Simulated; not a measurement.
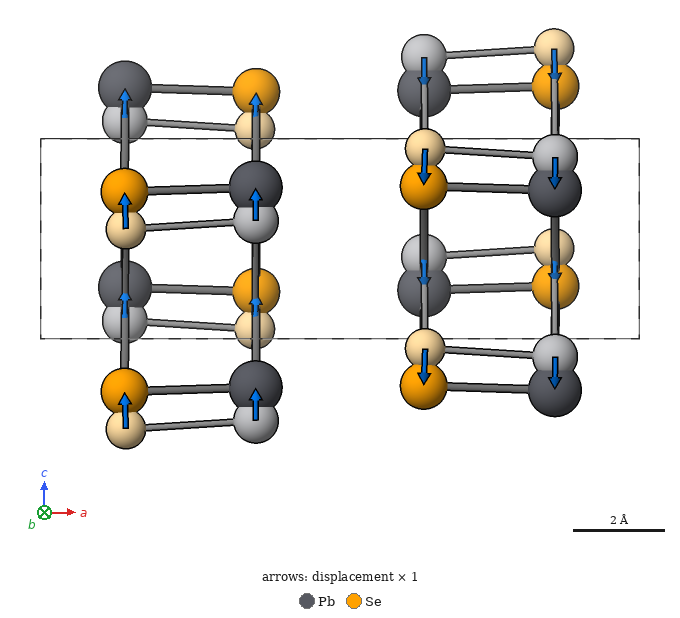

This is a relaxation of solid PbSe (set up in Pnma). The starting structure is drawn faded, the final one solid; blue arrows show the displacements, at their true length.

Style: ball-and-stick. Shown: the cell of the calculation, along the b axis.

These are results of DFT, r2SCAN, plane-wave PAW, default files, scalar-relativistic, not measurements.

Input file:
```yaml
crystal:
  lattice:
    - [13.219818, 0.0, 0.0]
    - [0.0, 4.456451, 0.0]
    - [0.0, 0.0, 4.415184]
  atoms:
    - { symbol: Pb, position: [0.859581, 0.75, 0.910286] }
    - { symbol: Pb, position: [0.359581, 0.75, 0.589714] }
    - { symbol: Pb, position: [0.140419, 0.25, 0.089714] }
    - { symbol: Pb, position: [0.640419, 0.25, 0.410286] }
    - { symbol: Se, position: [0.642306, 0.75, 0.951754] }
    - { symbol: Se, position: [0.142306, 0.75, 0.548246] }
    - { symbol: Se, position: [0.357694, 0.25, 0.048246] }
    - { symbol: Se, position: [0.857694, 0.25, 0.451754] }
kpoints:
  mp_grid: { grid: [3, 8, 8] }
scf:
  occupations: { method: fermi_dirac, width: 0.01 }
hamiltonian:
  xc: r2scan
  pseudopotentials: { kind: paw }
output:
  forces: true
  stress: true
  populations: true
  efg: { contact_densities: true }
relax:
  f_tol: 0.02
  max_steps: 60
```

Run as
```bash
dft run input.yaml --threads 1 --pin off --max-ram 3072MiB --backend cpu --events-out ev --progress --plain --runs-dir out
```

> What happened in the run?

Over 8 accepted moves (10 points after the start) the energy falls by 0.145 eV per cell of the calculation. Largest force component: 0.19 eV/Å at the start, 0.00094 eV/Å at the end. The line search rejected the trial steps at points 7, 9 of the run, counted from 0. The forces were under the threshold at step 6 (counted from 0), but the run went on from there. The largest moves, 0.83 Å, are those of Se5, Se6, Se7 and Se8. Se8 goes along −c. By element the largest moves are Se 0.83 Å, Pb 0.74 Å. The lattice vectors keep their values. Near-neighbour distances that change, for instance: Pb1–Se8 3.268 → 3.204 Å, Pb1–Se8 (another image) 3.011 → 3.070 Å, Pb1–Se5 2.878 → 2.898 Å. Among the angles between lasting bonds that change: Pb2–Se7–Pb2 95.5° → 93.1°, Se7–Pb2–Se7 95.5° → 93.1°, Se7–Pb2–Se7 175.2° → 177.5°. The space group stays Pnma (No. 62).

Timing: the run behind this (8 atoms in its input) needed 26 min of wall time on one thread of Arm Neoverse V1, with a peak memory of 1.9 GiB. The host was shared, so the time is rough. The program was a development build.
